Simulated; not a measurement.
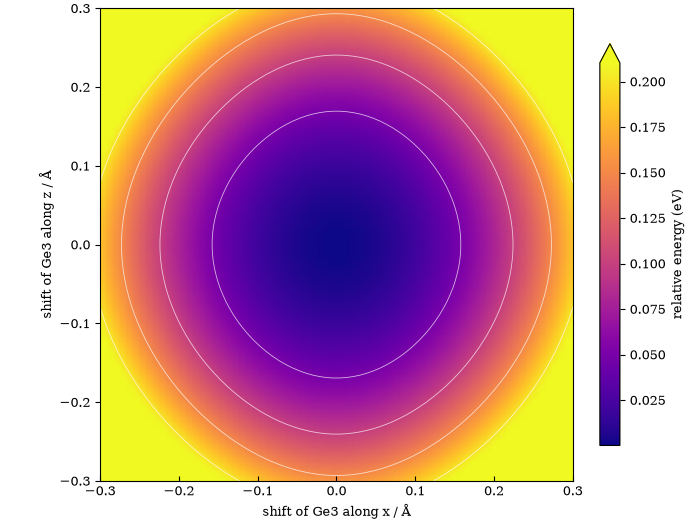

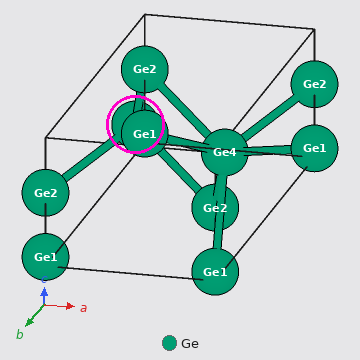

Energy landscape of Ge (P6_3/mmc, No. 194; 4 atoms in the cell). Atom Ge3 is moved over a plane while all other atoms and the cell stay fixed (its periodic images move with it) (x along [1 0 0], y along [1 2 0], z along [0 0 1] of the conventional cell). First axis: shift of Ge3 along x. Second axis: shift of Ge3 along z. The grid has 5 × 5 points; 9 points were computed and 16 follow by symmetry. Points are written as (first, second). Energies are in eV per cell, from the lowest grid point. These are results of DFT PBEsol, scalar-relativistic, plane waves, PAW, not measurements. Settings: cutoff 420 eV, k-mesh 12×12×8 in the order of the run's cell vectors, gaussian smearing 0.15 eV, no spin polarisation.

The picture shows a smooth colour map with a few white contour lines, one colour for all values above the top of the scale. Between grid points the surface is interpolated. The second picture is the structure at the lowest point

Where are the wells?

The lowest grid point is at (0.00 Å, 0.00 Å). It is the only kind of minimum in the scanned range. The highest grid point, (−0.30 Å, −0.30 Å), lies 0.410 eV above the lowest. Near the minimum the well is nearly round, with a curvature of about 3.7 eV/Å².

The values on the grid:

| shift of Ge3 along z ↓, shift of Ge3 along x → | −0.30 | −0.15 | 0.00 | 0.15 | 0.30 |
| --- | --- | --- | --- | --- | --- |
| 0.30 | 0.410 | 0.220 | 0.158 | 0.220 | 0.410 |
| 0.15 | 0.240 | 0.089 | 0.039 | 0.089 | 0.240 |
| 0.00 | 0.184 | 0.045 | 0.000 | 0.045 | 0.184 |
| −0.15 | 0.240 | 0.089 | 0.039 | 0.089 | 0.240 |
| −0.30 | 0.410 | 0.220 | 0.158 | 0.220 | 0.410 |
